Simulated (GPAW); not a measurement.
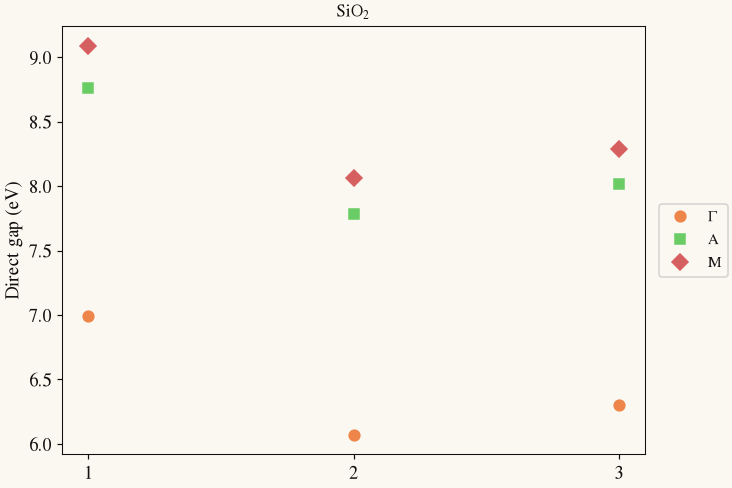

Direct gap at each named k point, by several methods on one cell of SiO₂, space group P3_121, 9 atoms in the cell; a = 4.915 Å, c = 5.431 Å (hexagonal axes). All runs are without spin-orbit coupling and carry no moments. The cell is at 9 GPa in PBE. The smallest gap is indirect or lies off these points.

**Which column is which method? They are r2SCAN, PBE and LDA.**

1 is r2SCAN; 2 is LDA; 3 is PBE.

```
method  program  Γ (eV)  A (eV)  M (eV)
   LDA     GPAW    6.07    7.78    8.06
   PBE     GPAW    6.30    8.02    8.29
r2SCAN     GPAW    6.99    8.76    9.09
```

**Does r2SCAN open these direct gaps by one amount over PBE?**

The shifts are +0.69 eV at Γ, +0.74 eV at A and +0.80 eV at M, and at points that aren't plotted +1.06 eV (L): over the named points that both runs hold, a spread of 0.37 eV on a mean of 0.82 eV, so one shift doesn't describe them.

Settings. LDA: the program's PAW data sets (release 1.2.1) made for this functional, 4×4×4 k mesh, 800 eV cutoff, Fermi-Dirac smearing of 0.05 eV (GPAW 26.7.0). PBE: GPAW PAW data sets (gpaw-data 1.2.1), 4×4×4 k mesh, 800 eV cutoff, Fermi-Dirac smearing of 0.05 eV (GPAW). r2SCAN: GPAW PAW data sets (gpaw-data 1.2.1), 4×4×4 k mesh, 800 eV cutoff, Fermi-Dirac smearing of 0.05 eV (GPAW).

LDA, GGA and most meta-GGA functionals understate gaps. r2SCAN: the PAW data sets were made with another functional. Over all k points computed the smallest gap is 5.75 eV in LDA, 5.99 eV in PBE and 6.68 eV in r2SCAN.

Wall-clock times with 9 atoms in the input: PBE band structure, 7.3 min on one thread of Arm Neoverse V2; LDA band structure, 8.2 min on one thread of Arm Neoverse V1; r2SCAN band structure, 19 min on one thread of Arm Neoverse V2. The times give a sense of scale, and aren't a controlled comparison. The hosts were shared with other jobs.
